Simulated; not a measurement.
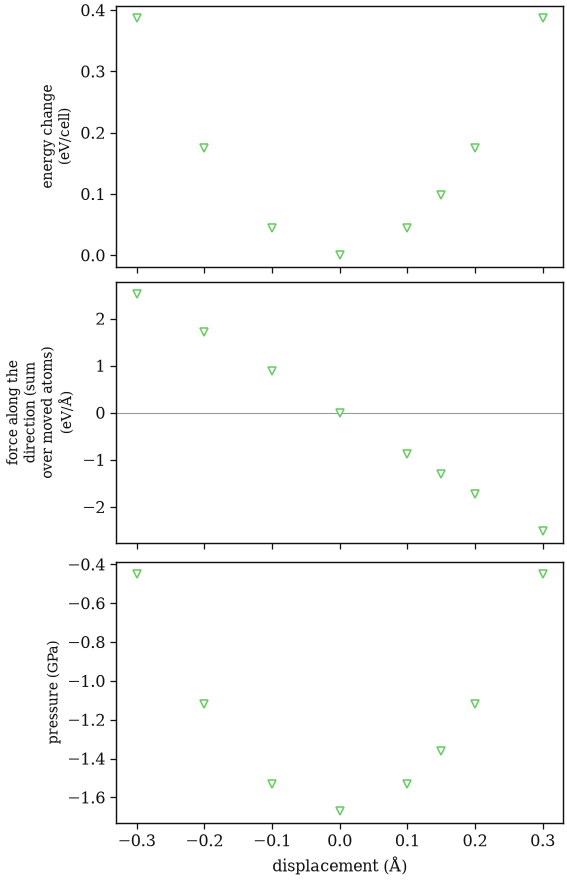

The plot gives the computed energy change, force along the direction (sum over moved atoms) and pressure against displacement for Ta, space group Fm-3m (No. 225).

Starting cell:
```xyz
8
Lattice="0.0000 4.2200 4.2200 4.2200 0.0000 4.2200 4.2200 4.2200 0.0000" Properties=species:S:1:pos:R:3 pbc="T T T"
Ta    0.0000    0.0000    0.0000
Ta    2.1100    2.1100    0.0000
Ta    2.1100    0.0000    2.1100
Ta    4.2200    2.1100    2.1100
Ta    0.0000    2.1100    2.1100
Ta    2.1100    4.2200    2.1100
Ta    2.1100    2.1100    4.2200
Ta    4.2200    4.2200    4.2200
```

How it was computed, with an electronic-structure code: one atom of a crystal moved along a line, all else fixed, by plane-wave density functional theory with PAW datasets, free energies less that of the undisturbed cell, pressure positive in compression; scalar-relativistic. Level: r2SCAN, no spin polarisation.

- wave cutoff: 500 eV
- k mesh: 10×10×10
- occupations: Gaussian
- smearing width: 0.15 eV
- k shift: (0, 0, 0) (mesh steps)
- start: as given
- moved atom: 1
- direction: (−0.7071, −0.7071, 0) (Cartesian unit vector)

The points at displacement −0.2, 0.1 and 0.3 follow from computed ones by symmetry.

The points at displacement 0.05 Å and 0.25 Å are left out of the plot. What values does the calculation give there?

```tsv
displacement (Å)	energy change (eV/cell)	force along the direction (sum over moved atoms) (eV/Å)	pressure (GPa)
0.05	0.0111	-0.44	-1.636
0.25	0.2711	-2.12	-0.817
```

Note: reference crystal is not relaxed.

Timing: 7 of the runs behind this (r2SCAN single point; inputs of 8 atoms) took 17 to 57 s of wall time each (median 45 s), on 2 threads of virtual AMD Turin (Zen 5). Launch command: `dft run input.yaml --threads 2 --pin off --max-ram 5120MiB --backend cpu --events-out ev --progress --plain --runs-dir out`. The hosts were shared, so the times are rough. The program was a development build.
